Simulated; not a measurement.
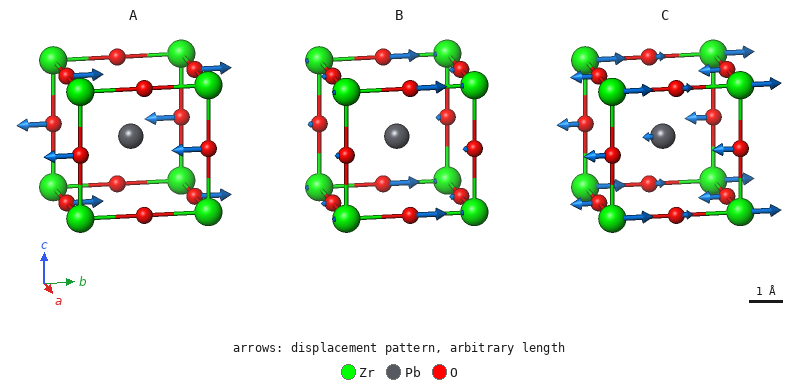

Modes of a crystal of ZrPbO$_{3}$ relaxed at 8 GPa, space group Pm-3m (No. 221), at the zone centre (one member of each degenerate set). The blue arrows give the relative displacements of the atoms. A ball-and-stick model of the cell of the calculation, seen slightly off an axis. Only the shorter bonds are drawn.

All numbers below come from DFT PBEsol, scalar-relativistic, plane waves, PAW.

Frequencies are those without the non-analytic (LO–TO) term.

> Which are infrared-active and which Raman-active?

A is T₂u, silent by symmetry (neither infrared- nor Raman-active) (38i cm⁻¹). B is T₁u, infrared-active by symmetry (613 cm⁻¹). C is T₁u, infrared-active by symmetry (142 cm⁻¹). The crystal has a centre of inversion, so no mode is both.

Timing: the PBEsol phonon run behind this needed 8.7 min (wall time) on one thread of AMD EPYC 7571, with a peak memory of 1.6 GiB. The host was shared, so the time is rough. The program was a development build.
